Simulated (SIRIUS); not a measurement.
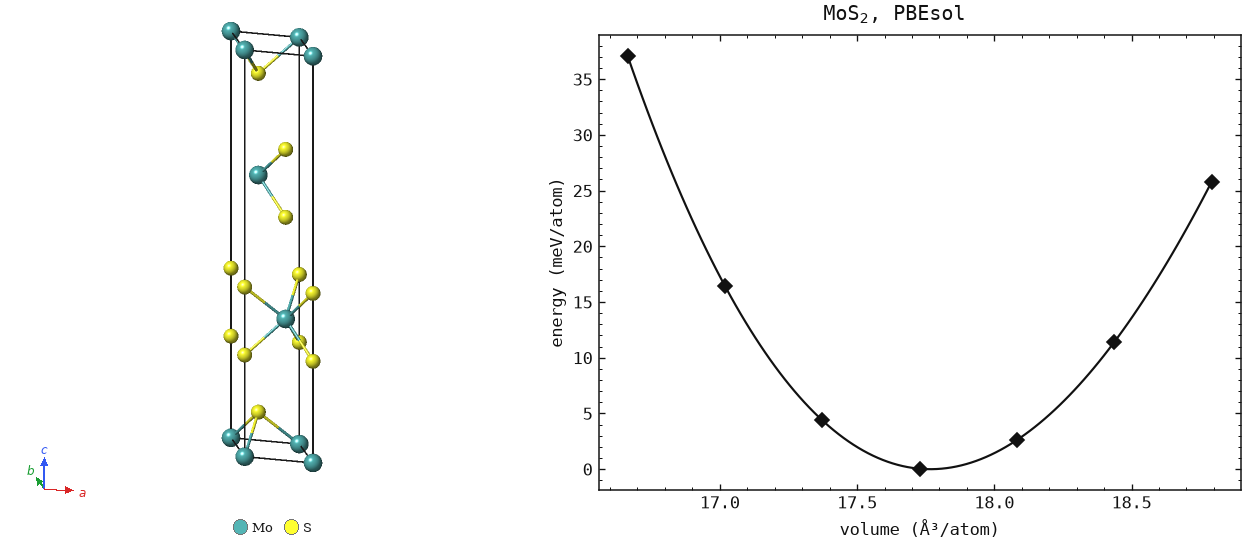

Plotted: energy against volume for MoS₂, space group R3m (No. 160). The conventional cell is drawn beside the plot.

Structure:
```yaml
crystal:
  lattice:
    - [1.58000, 0.91221, 6.15000]
    - [-1.58000, 0.91221, 6.15000]
    - [0.00000, -1.82443, 6.15000]
  atoms:
    - { symbol: Mo, position: [0.00000, 0.00000, 0.00000] }
    - { symbol: S, position: [0.41700, 0.41700, 0.41700] }
    - { symbol: S, position: [0.25000, 0.25000, 0.25000] }
```

How it was computed, with SIRIUS 7.12.0: all-electron LAPW DFT, no spin polarisation; energies at scaled volumes of the given cell, shape and fractions fixed, counted from the fit's minimum, third-order Birch-Murnaghan fit. Level: PBEsol.

- k mesh: 10×10×10
- occupations: Fermi–Dirac
- smearing width: 0.05 eV
- potentials: all electron FP LAPW
- program settings: basis apw+lo standard, gk cutoff 3.86 1/bohr, pw cutoff 20 1/bohr

This calculation gives: equilibrium volume 17.77 Å³/atom and bulk modulus 155 GPa.

Now the level changes from PBEsol to LDA. What happens?

The equilibrium volume falls from 17.77 to 17.46 Å³/atom (−1.7 %) and the bulk modulus rises from 155 to 163 GPa (+5.2 %).

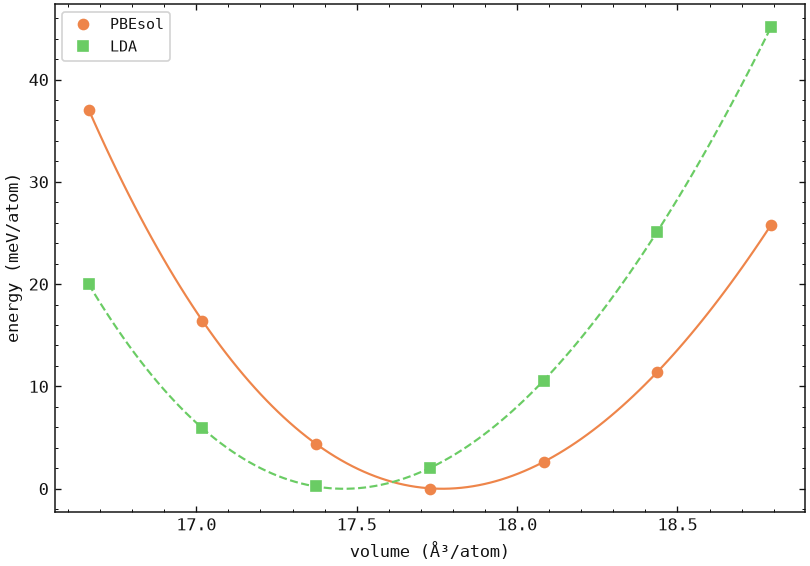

The two results together.

For both, limits of the calculation: the atomic fractions, and in a volume scan the shape, are frozen while scaling, which makes layered, chain and framework solids too stiff.

V0 and the bulk modulus come from third-order Birch–Murnaghan fits.

Wall times with 3 atoms in the input: PBEsol equation of state, 19 min on one thread of Intel Xeon 6975P-C (Granite Rapids); LDA equation of state, 35 min on one thread of Arm Neoverse V1. The times give a sense of scale, and aren't a controlled comparison. The hosts were shared, so the times are rough.
